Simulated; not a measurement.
Cell and atoms:

```
Ca Pd
1.0
     3.50569    0.00000    0.00000
     0.00000    3.50569    0.00000
     0.00000    0.00000    3.50569
Ca Pd
1 1
Direct
  0.00000 0.00000 0.00000
  0.50000 0.50000 0.50000
```

Q: Work out the structure from the coordinates.

A: The structure is one of CaPd. Its lattice is primitive cubic, its space group Pm-3m (No. 221). It belongs to the family called caesium chloride (CsCl, B2) type. It has 2 atoms to the cell (1 Ca, 1 Pd). The neighbours of Ca are eight Pd in a cubic arrangement at 3.04 Å. The neighbours of Pd are eight Ca in a cubic arrangement at 3.04 Å. The bonds build a three-dimensional framework.

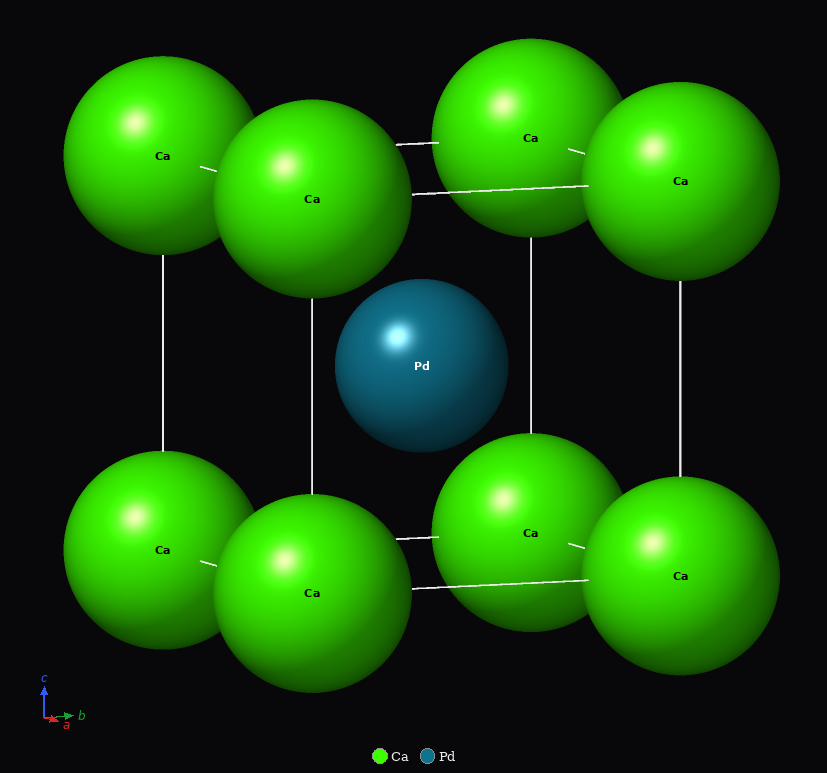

View slightly off an axis, drawn as a spheres-only model. The parallelepiped is the conventional unit cell.

The initial geometry was a structure listed in the Materials Project. Earlier steps of the study may have refined or changed the cell and positions. It went into a calculation with the program.

Time and hardware: the run behind this (2 atoms in its input) took 32 s of wall time on one thread (processor not recorded). The program was a development build.
